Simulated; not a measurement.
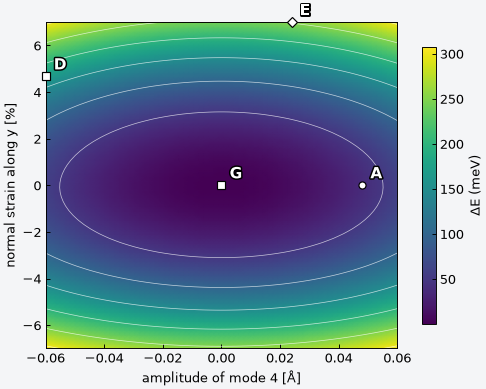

SiC (F-43m, No. 216; 4 atoms in the cell). 
- The energy is mapped over a normal mode and a strain (zone-centre modes of the 4-atom cell of this scan, which folds in the wave vector (0, 1/2, 1/2) of the primitive cell).
- Coordinates scanned: (1) amplitude of mode 4 (365 cm⁻¹), largest displacement in the unstrained cell; (2) normal strain along y.
- Nothing is relaxed (the pattern is fixed in fractional coordinates).
- The grid has 11 × 7 points; 42 points were computed and 35 follow by symmetry.
- Points are written as (first, second).
- All energies are given in meV per cell relative to the lowest grid point.
- Computed with an electronic-structure code, DFT LDA, scalar-relativistic, plane waves, PAW. Settings: cutoff 520 eV, k-mesh 10×10×6 in the order of the run's cell vectors, gaussian smearing 0.05 eV, no spin polarisation.

In the figure: a smooth colour map with a few white contour lines, lettered points. Between grid points the surface is interpolated.

### Is A the lowest point of the computed grid?

No. A lies 38 meV above the lowest grid point, which is at (0.000 Å, 0.00 %).

### Rank the lettered points by energy, lowest first.

G (0 meV), A (38 meV), D (171 meV), E (253 meV).

PAW datasets: the set soft_1.

Timing: the run behind this (4 atoms in its input) took 1.9 min on one thread of AMD EPYC 9R45 (Zen 5). Launch command: `dft run input.yaml --threads 1 --pin off --max-ram 2048MiB --backend cpu --events-out ev --progress --plain --runs-dir out`. The host was shared, so the time is rough. The program was a development build.
